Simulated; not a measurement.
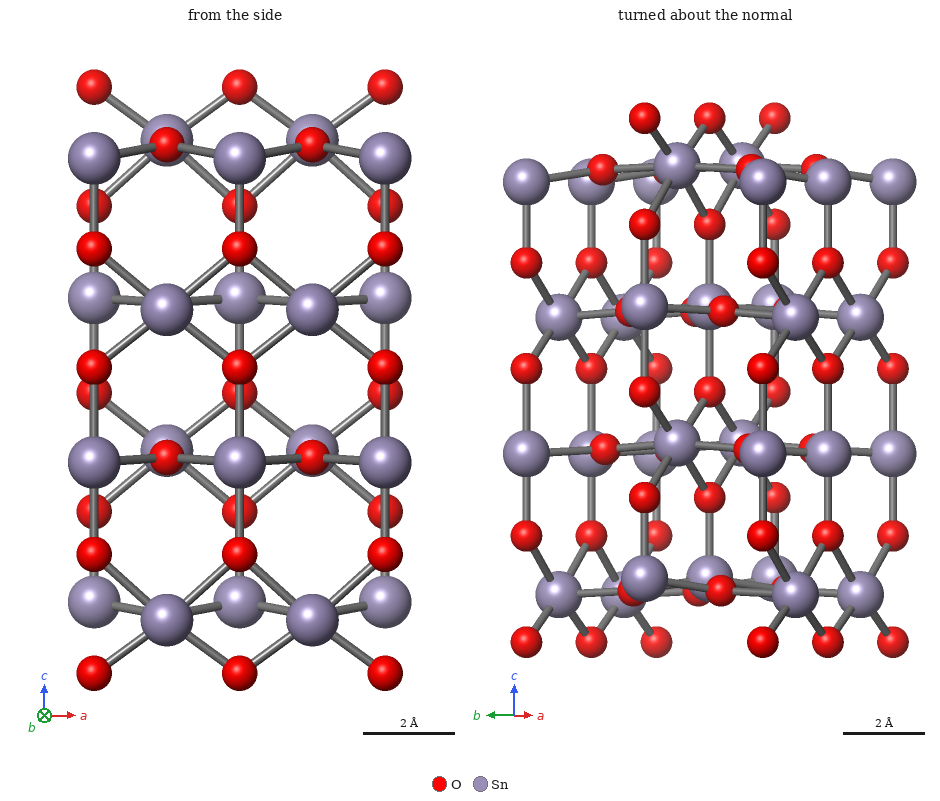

A ball-and-stick picture of a periodic slab, seen from the side and turned about the normal. The surface normal points up in side views; the vacuum is left out. 2×1 cells are drawn in the plane, with atoms at the edges repeated.

The cell holds 8 Sn, 16 O. The slab was cut from bulk SnO2 (P4_2/mnm).

Q: How is each face terminated?

A: The top face ends in O, the bottom face in O. The two faces are alike.

Q: What height do the atoms span?

A: About 13 Å from the lowest to the highest atom.

Q: Name the surface by its Miller indices.

A: (1 1 0).

Results below were computed with an electronic-structure code, DFT PBEsol, scalar-relativistic, plane waves, PAW; the settings were a kinetic-energy cutoff of 420 eV, an 8×4×1 mesh of k-points, Gaussian smearing of 0.05 eV, no spin polarisation.

Q: Where are the valence and conduction edges, measured from the vacuum above the top face?

A: The valence edge lies 7.55 eV below it (ionisation potential) and the conduction edge 6.67 eV (electron affinity). These are Kohn-Sham band edges, only estimates of the true removal and addition energies, and on cut faces they can belong to dangling-bond states in place of the bulk bands.

Provenance: a measured structure from the Crystallography Open Database, from which, or from its relaxed cell, a slab was cut. The atoms were relaxed in a fixed cell with DFT PBEsol, scalar-relativistic, plane waves, PAW.

The PBEsol relaxation behind this (24 atoms in its input) took 4.7 min of wall time on 2 threads of Intel Xeon 6975P-C (Granite Rapids), with a peak memory of 1.7 GiB. The command was `dft run input.yaml --threads 2 --pin off --max-ram 5120MiB --backend cpu --events-out ev --progress --plain --runs-dir out`. The host was shared, and the program was a development build.
